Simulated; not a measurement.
System: CdI2-type ZrS2, space group P-3m1 (No. 164), 3 atoms in the cell, relaxed with r2SCAN+rVV10; a = 3.674 Å, c = 5.857 Å (hexagonal axes). Starting point: PBE, built-in PAW set, no spin polarisation, no spin-orbit coupling, 6×6×2 k mesh, 420 eV cutoff, fixed occupations. Many-body step: G0W0 with empty bands 204, screening cutoff 120 eV and frequency treatment contour deformation.

In PBE the smallest gap over these k points is 0.88 eV, with direct gaps of 1.49 eV at Γ, 1.69 eV at L and 1.77 eV at A.

What does G0W0 give?

Over the k points that were corrected, the smallest gap goes from 0.88 eV in PBE (Γ to L) to 1.73 eV in G0W0 (Γ to L), a change of +0.85 eV (+97 %). Counted from the valence top, the lowest empty level moves by +0.99 eV at Γ, +0.85 eV at L and +0.98 eV at A; over the 11 points that were corrected the shifts run from +0.83 to +0.99 eV: a spread of 0.16 eV on a mean of 0.91 eV, so one scissor shift describes this level only roughly. Down to 1.9 eV under the top, the filled levels keep their spacing within a few percent.

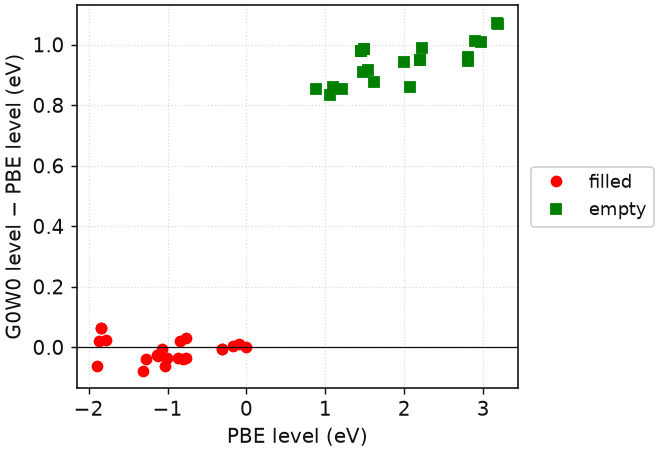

Change of each level from PBE to G0W0 against its PBE energy, both sets counted from their own valence top.

| k point | PBE direct gap (eV) | G0W0 direct gap (eV) |
| --- | --- | --- |
| Γ | 1.49 | 2.48 |
| L | 1.69 | 2.58 |
| A | 1.77 | 2.75 |

The k mesh is coarse (spacing up to 0.54 Å⁻¹), so the values aren't converged. Bands, cutoffs and mesh are finite, so these values aren't at the basis limit.

Cost: the run behind this (3 atoms in its input) took 55 s of wall time on 2 threads of Intel Xeon Platinum 8259CL (Skylake/Cascade Lake), with a peak memory of 0.54 GiB. The command was `dft run input.yaml --threads 2 --pin off --max-ram 2211MiB --backend cpu --events-out ev --progress --plain --runs-dir out`. The host was shared, and the program was a development build.
